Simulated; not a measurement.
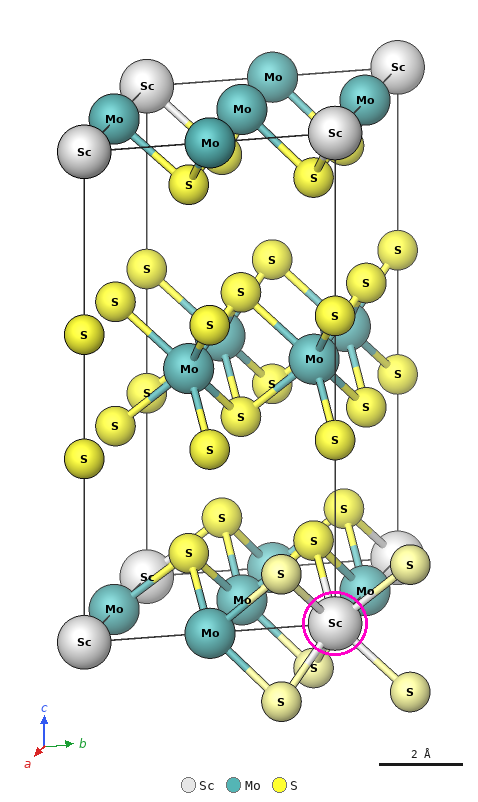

Ball-and-stick representation of a periodic structure, projected slightly off an axis. The outline marks the simulation cell. The neighbours of the ringed atom that lie outside the box are added in fainter colours.

A stick is drawn for Mo–S up to 3.03 Å, S–Sc up to 3.11 Å (cut-off distances).

The composition is ScMo7S16.

### Describe the environment of the Mo atoms.

Each Mo has six S in a trigonal prismatic arrangement at about 2.4 Å. Not all metal-metal contacts are counted.

### Name the atom inside the ring and give its neighbours.

It is the only scandium atom in the cell, bonded to six S in a trigonal prismatic arrangement at about 2.5 Å.

### How do the bonded atoms link up through the crystal?

The bonds build ScMo3S8 and MoS2 layers parallel to (001).

The structure was taken from a structure as deposited in the Crystallography Open Database, repeated into a supercell with a point defect put in. The atoms were relaxed in a fixed cell with DFT, PBE, plane-wave PAW, scalar-relativistic.

At this level of theory the run's own cell isn't at rest (compressed, at 5 GPa), so its distances can differ from those at equilibrium, the more so the softer the solid.

Cost: the run behind this (24 atoms in its input) took 2.5 min of wall time on 4 threads of Arm Neoverse V2, with a peak memory of 1.9 GiB. Command: `dft run input.yaml --threads 4 --pin off --max-ram 8192MiB --backend cpu --events-out ev --progress --plain --runs-dir out`. The host was shared with other jobs. The program was a development build.
